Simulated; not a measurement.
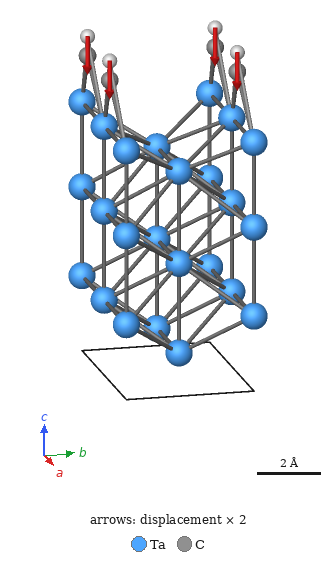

A constrained relaxation of a slab of composition Ta₆C (cut from the Fm-3m phase). The starting structure is drawn faded, the final one solid; red arrows show the displacements, magnified 2 times.

The picture is a ball-and-stick view of the 2 × 1 repeat of the cell, outlined in the plane, without the vacuum, seen slightly off an axis.

Case: C over the place (1/4, 0/4) of the surface cell, its height relaxed. The slab is the (1 1 0) face of Ta with C on it. 6 atoms are held fixed.

These are results of DFT PBEsol, scalar-relativistic, plane waves, PAW, not measurements.

The input:
```yaml
crystal:
  lattice:
    - [2.952588334, 0.0, 0.0]
    - [0.0, 4.1755904661, 0.0]
    - [0.0, 0.0, 26.3814708351]
  atoms:
    - { symbol: Ta, position: [0.5, 0.5, 0.3221958341] }
    - { symbol: Ta, position: [0.0, 0.0, 0.3781553435] }
    - { symbol: Ta, position: [0.5, 0.5, 0.434114853] }
    - { symbol: Ta, position: [0.0, 0.0, 0.4894831972] }
    - { symbol: Ta, position: [0.5, 0.5, 0.5494072472] }
    - { symbol: Ta, position: [0.0, 0.0, 0.5956583999] }
    - { symbol: C, position: [0.25, 0.0, 0.6851151256] }
basis:
  ecutwfc: 420
kpoints:
  mp_grid: { grid: [10, 7, 1] }
hamiltonian:
  xc: pbesol
scf:
  occupations: { method: gaussian, width: 0.1 }
output:
  forces: true
  eigenvalues: true
  write_density: true
  write_potential: true
  elf: true
  volumetric_format: npy
relax:
  adjacent_minimum: "off"
  f_tol: 0.02
  max_steps: 25
  constraints: [{ sites: [0, 1, 2, 3, 4, 5] }, { site: 6, fix: xy }]
efield:
  axis: 3
  dipole_correction: true
  ramp_width: 0.04
```

Command:
```bash
dft run input.yaml --threads 2 --pin off --max-ram 5120MiB --backend cpu --events-out ev --progress --plain --runs-dir out
```

Q: Which element moves most?

A: Carbon: up to 0.64 Å, against 0.00 Å for tantalum.

Q: What happened in the run?

A: After 5 accepted moves (6 points after the start) the energy has fallen by 1.513 eV per cell of the calculation. The largest force component left free by the constraints goes from 3 to 0.0096 eV/Å. 1 step only repeated the SCF at the same geometry. C7 moves most: 0.64 Å along the normal (−c). Ta stays in place. The lattice vectors keep their values. Among the contacts that change: Ta6–C7 2.473 → 1.876 Å, Ta6–C7 (another image) 3.236 → 2.807 Å. Cost: 2.9 min on 2 threads of Arm Neoverse V2 (shared host), peak memory 0.68 GiB.

Limits of the set-up: the periodic images lie only 3.0 Å apart, so the values are limited by the cell's size.
